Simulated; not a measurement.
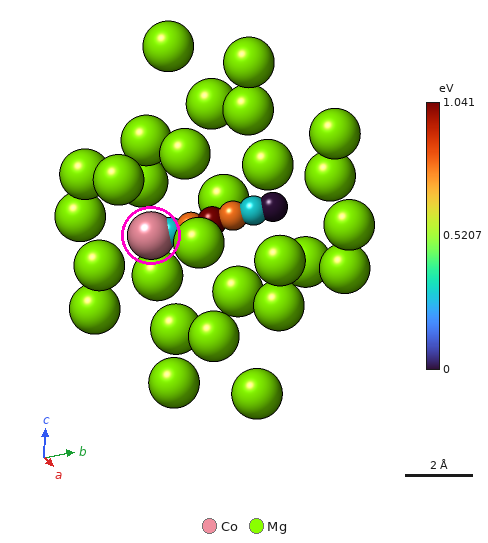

A nudged-elastic-band calculation for a defect cell of composition Mg$_{16}$Co (17 atoms in the cell). Images are numbered from 0 (start) to 6 (end). The start is drawn whole; smaller spheres mark the moving atoms (Co) in the later images, joined by lines and coloured by the energy of the image relative to the start. The picture is a spheres-only view of the atoms within 5.5 Å of the middle of the path, seen slightly off an axis. The moving atom is ringed, with any periodic copies.

Computed with an electronic-structure code, DFT PBE, scalar-relativistic, plane waves, PAW. Set-up: plane-wave cutoff 420 eV; k-point mesh 3 × 3 × 3; Gaussian smearing 0.1 eV; spin collinear; 5 movable images; climbing image.

### What moves, how far, and at what cost in energy?

The Co atom travels furthest, 3.79 Å from end to end, roughly along +b, on a straight line. At the highest image its nearest neighbour (Mg) is 2.72 Å away, against 2.81 Å at the start, and the surrounding atoms stand up to 0.26 Å off the mean of their end positions. The two ends have the same energy, and the highest point, image 3, lies 1.04 eV above the start. The band is converged.

Limits of the set-up: the periodic images lie only 7.6 Å apart, so the values are limited by the cell's size.

Cost: 27 min on 4 threads of Intel(R) Xeon(R) Platinum 8375C CPU @ 2.90GHz (Ice Lake), with other jobs on the host, peak memory 5 GiB.
